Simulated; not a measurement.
# NiTe2: a changed input and its effect

System: NiTe2 (3 atoms in the cell).
Method of run 1: DFT LDA, scalar-relativistic, plane waves, PAW, no spin polarisation.

The structure derives from an entry of the Crystallography Open Database. Text and figures count atoms from 1; the logs count them from 0 in places.

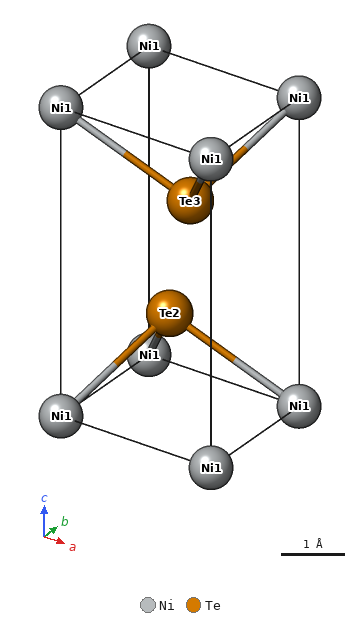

Fig. 1: The input geometry (ball-and-stick view of the cell of the calculation, seen slightly off an axis; atoms are numbered from 1 in the order of the input).

Input, run 1:
```yaml
crystal:
  lattice:
    - [3.8408305768, 0.0, 0.0]
    - [-1.9204152884, 3.3262568512, 0.0]
    - [0.0, 0.0, 5.1168428535]
  atoms:
    - { symbol: Ni, position: [0.0, 0.0, 0.0] }
    - { symbol: Te, position: [0.3333333333, 0.6666666667, 0.2561831359] }
    - { symbol: Te, position: [0.6666666667, 0.3333333333, 0.7438168641] }
basis:
  ecutwfc: 420
kpoints:
  mp_grid: { grid: [12, 12, 8] }
hamiltonian:
  xc: lda
scf:
  occupations: { method: gaussian, width: 0.1 }
output:
  forces: true
  stress: true
  eigenvalues: true
relax:
  adjacent_minimum: "off"
  f_tol: 0.005
  max_steps: 50
  cell: { stress_tol: 0.05 }
```

Launched with:
```bash
dft run input.yaml --threads 1 --pin off --max-ram 2560MiB --backend cpu --events-out ev --progress --plain --runs-dir out
```

Hardware: 1 thread of Arm Neoverse V1, 24 GiB of memory available, shared host.

Output, shortened to warnings, some set-up lines, iterations and results (run 1):
```
Basis set: ecut = 420 eV, 1265 PW (Γ)
Symmetry: 12 space group operations
k-points: 131 of 1152
Initial density: superposition of atomic densities (neutral atoms: chi_scale 0, normalization atom), corrected by the library's trained network
[...]
SCF iter   1: F=—  HF=-19428.576541 eV  |F-HF|=—  |Δ(HF+E_count)|=         —  Δρ=1.25e-2  dr2=5.09e-2  ethr=1.77e-3  ⟨swp⟩=5.9  Hψ=16250  notcnv=0
SCF iter   2: F=—  HF=-19428.569214 eV  |F-HF|=—  |Δ(HF+E_count)|=   7.33e-3  Δρ=4.09e-3  dr2=5.08e-3  ethr=1.02e-4  ⟨swp⟩=2.3  Hψ=6223  notcnv=0  defer=3
SCF iter   3: F=—  HF=-19428.568366 eV  |F-HF|=—  |Δ(HF+E_count)|=   8.47e-4  Δρ=1.29e-3  dr2=7.37e-4  ethr=1.02e-5  ⟨swp⟩=1.5  Hψ=4062  notcnv=0  defer=3
SCF iter   4: F=—  HF=-19428.568167 eV  |F-HF|=—  |Δ(HF+E_count)|=   1.99e-4  Δρ=1.83e-4  dr2=3.36e-5  ethr=1.47e-6  ⟨swp⟩=2.0  Hψ=5048  notcnv=0  defer=4
SCF iter   5: F=—  HF=-19428.568153 eV  |F-HF|=—  |Δ(HF+E_count)|=   1.40e-5  Δρ=7.14e-5  dr2=5.54e-6  ethr=6.71e-8  ⟨swp⟩=2.3  Hψ=5279  notcnv=0  defer=4
[... 42 lines ...]
SCF iter   5: F=—  HF=-19428.592728 eV  |F-HF|=—  |Δ(HF+E_count)|=  9.46e-11  Δρ=9.92e-7  dr2=8.74e-10  ethr=3.09e-12  ⟨swp⟩=2.0  Hψ=4980  notcnv=0
SCF iter   6: F=—  HF=-19428.592728 eV  |F-HF|=—  |Δ(HF+E_count)|=  1.16e-10  Δρ=3.24e-7  dr2=9.18e-11  ethr=1.75e-12  ⟨swp⟩=2.3  Hψ=4785  notcnv=0
SCF iter   7: F=-19428.592728 eV  HF=-19428.592728 eV  |F-HF|=0.00e0  |Δ(HF+E_count)|=  3.64e-12  Δρ=8.78e-8  dr2=7.09e-12  ethr=1.00e-12  ⟨swp⟩=6.8  Hψ=19156  notcnv=0
SCF 6 converged in 7 iterations: F = -19428.592728 eV  dr2 = 7.09e-12
relax step   6: F+E_penalty+E_count = -19428.59272785 eV  Δ(F+E_penalty+E_count) = +5.689e-4 eV  max|allowed force component| = 4.923e-4 eV/Å  Δτ_max = 0.0000 Å  P = +0.008 …
basis re-selected at this cell: Δ(F+E_penalty+E_count) = +5.689e-4 eV, ΔP = -0.001 GPa vs the last step (what re-selecting the basis moved, of the pressure what is left beyond the Pulay correction that the steps carried, after the strain that the cell walked since its last selection, with what the …
SCF converged after 7 iterations
Free energy (F): -19428.592728 eV
Harris-Foulkes:  -19428.592728 eV  (|F-HF|=0.00e0)
Internal energy: -19428.584308 eV  (E = F + TS)
E sigma→0 (E₀):  -19428.588518 eV
Entropy (-TS):   -0.008420 eV (-2.807 meV/atom)
Fermi energy:    13.225401 eV
--- Per-component energies (eV) ---
  E_band       = -772.573571
  E_kinetic    = 652.530989
  E_local      = -6788.123789  (includes V_loc(G=0)·N_el)
  E_nonlocal   = 31.646318
  E_hartree    = 3474.843451
  E_xc         = -334.751934
  E_vxc        = -322.454876  (∫ρ·V_xc dr)
  E_paw        = -10586.097426  (= ΣΔE_a)
  E_vpaw       = -1295.859067  (= ΣTr[D̂ρ^β])
  E_aug_tail   = -0.000013  (compensation charges beyond the density's cutoff)
  E_ewald      = -5880.423347
  E_core_change = 1.791443  (= ΣΔE_core)
  E_smearing   = -0.008420  (= −TS)
  E_closure    = -0.000000  (closes the sum)
  Σ components = -19428.592728   (vs F -19428.592728, Δ=0.00e0)
--- Forces (eV/Å), atoms counted from 1 ---
  atom   1  Ni    -0.00000000     0.00000000     0.00000000
  atom   2  Te    -0.00000000    -0.00000000    -0.00049226
  atom   3  Te     0.00000000     0.00000000     0.00049226
  max |Σ_I F_I| component: 1.05e-30 eV/Å
--- Stress (GPa, compression-positive) ---
        0.002685      -0.000000      -0.000000
       -0.000000       0.002685       0.000000
       -0.000000      -0.000000       0.019900
  P = ⅓ Tr σ = 0.0084 GPa (0.084 kbar)
--- Relaxed structure (5 steps of the walk, 5 accepted, 1 SCFs on fresh bases) ---
  F+E_penalty+E_count = -19428.59272785 eV   max|allowed force component| = 4.923e-4 eV/Å   (the final SCF, on the basis selected at the relaxed cell)
  cell:  # Å, volume = 63.8093 Å³
    - [3.7964390543814193, 0.0, 6.120920103982632e-35]
    - [-1.8982195271907096, 3.2878126650136807, -3.060460051991316e-35]
    - [8.154430575462575e-35, 0.0, 5.112112763825068]
  atoms:
    - { symbol: Ni, position: [-2.6914130113100032e-36, 3.7796367674083953e-35, -9.040592806377233e-19] }
[...]
```

For run 2 the input was changed thus:
```diff
-  mp_grid: { grid: [12, 12, 8] }
+  mp_grid: { grid: [8, 8, 5] }
+  hubbard: { sites: [{ species: Ni, l: d, u_eff: 8.0 }], double_counting: fll }
+  convergence: { dr2_threshold: 1.0e-08 }
```

How does run 2 compare with run 1?

The total energies belong to different models, so their difference says nothing on which is more stable or more accurate. The volume per atom goes from 21.27 to 20.95 Å³. The SCF takes 57 iterations over all geometry steps against 40. The irreducible k-points go from 131 to 40. On the same kind of shared host run 2 took about 0.55 times as long. The two runs start from different initial densities, which also moves the count.

Output, shortened to warnings, some set-up lines, iterations and results (run 2):
```
Warning: relax.cell: scf.convergence.dr2_threshold = 1e-8 eV is looser than the 3e-10 eV advised for a relaxation that steers and ends on the stress (1e-10 eV for each atom of the cell: 3). What an SCF threshold leaves in a stress goes as its square root, and in the free energy as the threshold itself, and one threshold admits the most on a small cell: of the crystals measured, under no hybrid …
Basis set: ecut = 420 eV, 1265 PW (Γ)
Symmetry: 12 space group operations
k-points: 40 of 320
Initial density: superposition of atomic densities (chi_scale 0.1, normalization cell, long waves of neutral atoms under a Hubbard term (reshape's long-wave potential 0.01 eV rms, cloud 2.62 Å wide))
[...]
SCF iter   1: F=—  HF=-19430.492601 eV  |F-HF|=—  |Δ(HF+E_count)|=         —  Δρ=2.11e-1  dr2=3.02e1  ethr=3.10e-3  ⟨swp⟩=6.1  Hψ=4736  notcnv=0
SCF iter   2: F=—  HF=-19427.474544 eV  |F-HF|=—  |Δ(HF+E_count)|=    3.02e0  Δρ=1.53e-1  dr2=6.46e0  ethr=3.10e-3  ⟨swp⟩=4.0  Hψ=3305  notcnv=0  defer=29
SCF iter   3: F=—  HF=-19426.076627 eV  |F-HF|=—  |Δ(HF+E_count)|=    1.40e0  Δρ=6.26e-2  dr2=4.80e0  ethr=3.10e-3  ⟨swp⟩=3.6  Hψ=2841  notcnv=0  defer=29
SCF iter   4: F=—  HF=-19425.280677 eV  |F-HF|=—  |Δ(HF+E_count)|=   7.96e-1  Δρ=5.68e-2  dr2=1.16e0  ethr=3.10e-3  ⟨swp⟩=3.0  Hψ=2055  notcnv=0  defer=28
SCF iter   5: F=—  HF=-19425.378643 eV  |F-HF|=—  |Δ(HF+E_count)|=   9.80e-2  Δρ=5.57e-2  dr2=1.25e0  ethr=2.33e-3  ⟨swp⟩=1.7  Hψ=1565  notcnv=0  defer=27
[... 63 lines ...]
SCF iter   1: F=—  HF=-19425.272327 eV  |F-HF|=—  |Δ(HF+E_count)|=         —  Δρ=3.57e-6  dr2=5.75e-9  ethr=1.20e-7  ⟨swp⟩=3.9  Hψ=7959  notcnv=0
SCF iter   2: F=—  HF=-19425.272329 eV  |F-HF|=—  |Δ(HF+E_count)|=   1.92e-6  Δρ=4.04e-6  dr2=7.06e-9  ethr=1.15e-11  ⟨swp⟩=8.2  Hψ=6499  notcnv=0
SCF iter   3: F=-19425.272329 eV  HF=-19425.272329 eV  |F-HF|=1.04e-9  |Δ(HF+E_count)|=  8.22e-10  Δρ=1.39e-6  dr2=1.60e-9  ethr=1.15e-11  ⟨swp⟩=2.8  Hψ=4113  notcnv=0
SCF 8 converged in 3 iterations: F = -19425.272329 eV  dr2 = 1.60e-9
relax step   8: F+E_penalty+E_count = -19425.27232894 eV  Δ(F+E_penalty+E_count) = +3.744e-6 eV  max|allowed force component| = 4.113e-6 eV/Å  Δτ_max = 0.0000 Å  P = +0.001 …
basis re-selected at this cell: Δ(F+E_penalty+E_count) = +3.744e-6 eV, ΔP = +0.000 GPa vs the last step (what re-selecting the basis moved, of the pressure what is left beyond the Pulay correction that the steps carried, after the strain that the cell walked since its last selection, with what the …
SCF converged after 3 iterations
Free energy (F): -19425.272329 eV
Harris-Foulkes:  -19425.272329 eV  (|F-HF|=1.04e-9)
Internal energy: -19425.266211 eV  (E = F + TS)
E sigma→0 (E₀):  -19425.269270 eV
Entropy (-TS):   -0.006118 eV (-2.039 meV/atom)
Fermi energy:    13.248688 eV
--- Per-component energies (eV) ---
  E_band       = -763.067042
  E_kinetic    = 656.778580
  E_local      = -6700.195532  (includes V_loc(G=0)·N_el)
  E_nonlocal   = 42.561597
  E_hartree    = 3450.850040
  E_xc         = -334.351079
  E_vxc        = -321.939468  (∫ρ·V_xc dr)
  E_hubbard    = 2.999189  (on-site DFT+U / exact-exchange correction)
  E_vhub       = -30.495927  (the Hubbard potential's part of the band-sum identity)
  E_paw        = -10594.824732  (= ΣΔE_a)
  E_vpaw       = -1311.474020  (= ΣTr[D̂ρ^β])
  E_aug_tail   = -0.000014  (compensation charges beyond the density's cutoff)
  E_ewald      = -5950.875703
  E_core_change = 1.791443  (= ΣΔE_core)
  E_smearing   = -0.006118  (= −TS)
  E_closure    = 0.000000  (closes the sum)
  Σ components = -19425.272329   (vs F -19425.272329, Δ=0.00e0)
--- Forces (eV/Å), atoms counted from 1 ---
  atom   1  Ni     0.00000000    -0.00000000     0.00000000
  atom   2  Te     0.00000000    -0.00000000     0.00000411
  atom   3  Te    -0.00000000     0.00000000    -0.00000411
  max |Σ_I F_I| component: 1.16e-18 eV/Å
--- Stress (GPa, compression-positive) ---
        0.003120      -0.000000      -0.000000
        0.000000       0.003120       0.000000
        0.000000       0.000000      -0.004479
  P = ⅓ Tr σ = 0.0006 GPa (0.006 kbar)
Occupation matrices written to [file]
--- Relaxed structure (6 steps of the walk, 5 accepted, 2 SCFs on fresh bases) ---
  F+E_penalty+E_count = -19425.27232894 eV   max|allowed force component| = 4.113e-6 eV/Å   (the final SCF, on the basis selected at the relaxed cell)
  cell:  # Å, volume = 62.8387 Å³
    - [3.81187513806579, 0.0, 0.0]
    - [-1.905937569032895, 3.301180705619289, -4.240697843667078e-34]
    - [0.0, -6.52354446037006e-34, 4.993660645387337]
[...]
```

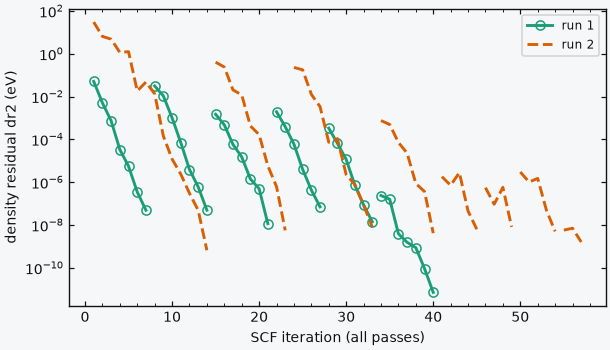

Fig. 2: Convergence of the two runs: density residual dr2 against the SCF iteration. A break in a curve parts two SCF passes. Run 1 takes 40 iterations in all, and run 2 takes 57.

The two runs side by side:

| quantity | run 1 | run 2 |
| --- | --- | --- |
| outcome | converged | converged |
| free energy per atom (eV) | −6476.1976 | −6475.0908 |
| energy per atom, smearing taken to zero (eV) | −6476.1962 | −6475.0898 |
| gap on the mesh (eV) | 0.00 | 0.00 |
| pressure (GPa) | 0.01 | 0.00 |
| volume per atom (Å³) | 21.27 | 20.95 |
| largest force (eV/Å) | 0.000 | 0.000 |
| SCF iterations | 40 | 57 |
| irreducible k-points | 131 | 40 |
| wall time (shared host) | 81 s | 45 s |

For both runs: The run has no spin polarisation, so a magnetic state may lie lower. For run 2: These settings are looser than, or depart from, a standard set-up, so the numbers are not reference values for this system. Warnings: the SCF threshold is looser than advised for the printed stress.
